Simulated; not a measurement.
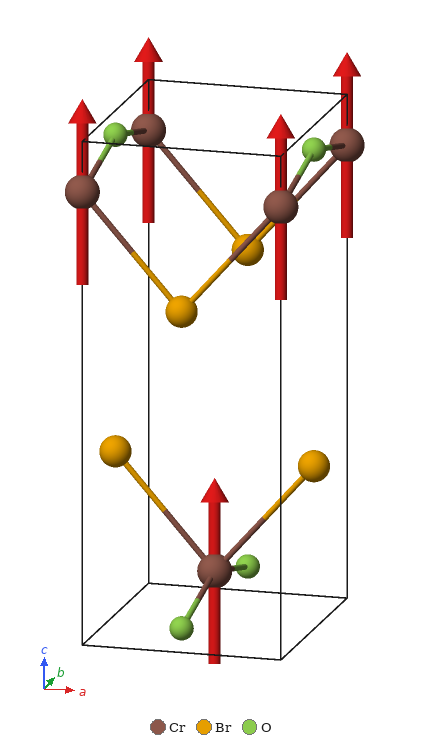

Crystal structure, ball-and-stick style, seen slightly off an axis. The simulation cell is drawn as a box. Arrows are the site magnetic moments above 0.25 μB (those induced on non-metal atoms are left out); longer means larger, and red and blue are up and down (without spin-orbit coupling the axis itself is arbitrary).

This is the state reached for CrBrO. Electronic-structure method: DFT PBEsol, scalar-relativistic, plane waves, PAW. Parameters: plane waves to 420 eV, a 12×10×4 k-point grid, Gaussian smearing of 0.02 eV, collinear spins.

Read the magnetic state from the picture.

Ferromagnetic (within this cell). Site moments: 2 Cr +2.4 μB. The net spin moment of the whole cell is 6.0 μB, including what lies between the atoms and on sites without an arrow.

The structure comes from a structure based on an entry of the Crystallography Open Database. It was relaxed at fixed volume with the program, DFT PBEsol, scalar-relativistic, plane waves, PAW.

Timing: the PBEsol fixed-volume relaxation behind this (6 atoms in its input) took 6.6 min of wall time on one thread of Arm Neoverse V1, with a peak memory of 0.87 GiB. The host was shared, so the time is rough. The program was a development build.
